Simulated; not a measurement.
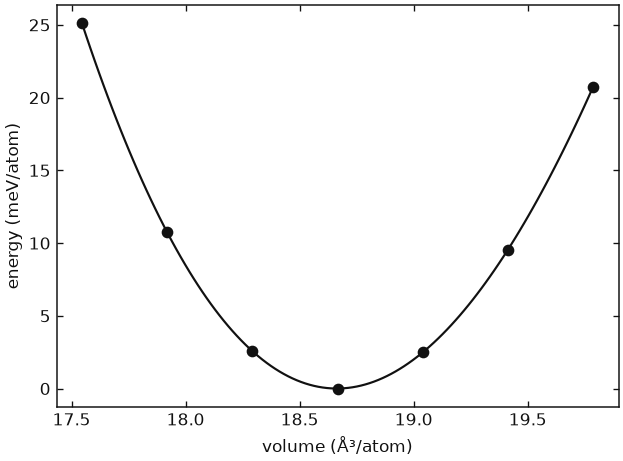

The plot gives the computed energy against volume for LaN, space group P4/nmm (No. 129).

The given structure:
```cif
data_structure
_symmetry_space_group_name_H-M 'P 1'
_symmetry_Int_Tables_number 1
_cell_length_a 4.4585
_cell_length_b 4.4585
_cell_length_c 3.7561
_cell_angle_alpha 90.000
_cell_angle_beta 90.000
_cell_angle_gamma 90.000
_cell_volume 74.66
loop_
_atom_site_label
_atom_site_type_symbol
_atom_site_fract_x
_atom_site_fract_y
_atom_site_fract_z
_atom_site_occupancy
La1 La 0.00000 0.50000 0.73851 1
La2 La 0.50000 0.00000 0.26149 1
N1 N 0.00000 0.00000 0.00000 1
N2 N 0.50000 0.50000 0.00000 1
```

How it was computed, with an electronic-structure code: all-electron LAPW DFT, no spin polarisation; energies at scaled volumes of the given cell, shape and fractions fixed, counted from the fit's minimum, third-order Birch-Murnaghan fit. Level: PBE.

```json
{"setting": "k mesh", "value": "6×6×7"}
{"setting": "occupations", "value": "Fermi–Dirac"}
{"setting": "smearing width", "value": "0.05 eV"}
{"setting": "potentials", "value": "all electron LAPW, scalar relativistic"}
{"setting": "program settings", "value": "basis error eV/atom 0.001"}
```

From this curve and the settings, what does the calculation give for the pressure at the same points?

The pressure falls from 7.59 GPa at volume 17.55 Å³/atom to −5.62 GPa at 19.79 Å³/atom, and changes sign near 18.66 Å³/atom.

```tsv
volume (Å³/atom)	pressure (GPa)
17.55	7.59
17.92	4.79
18.29	2.27
18.67	-0.01
19.04	-2.07
19.41	-3.94
19.79	-5.62
```

Keep in mind: the atomic fractions, and in a volume scan the shape, are frozen while scaling, which makes layered, chain and framework solids too stiff.

The PBE equation of state behind this (4 atoms in its input) took 67 s on 4 threads of AMD EPYC 7R43 (Zen 3). The host was shared with other jobs. The program was a development build.
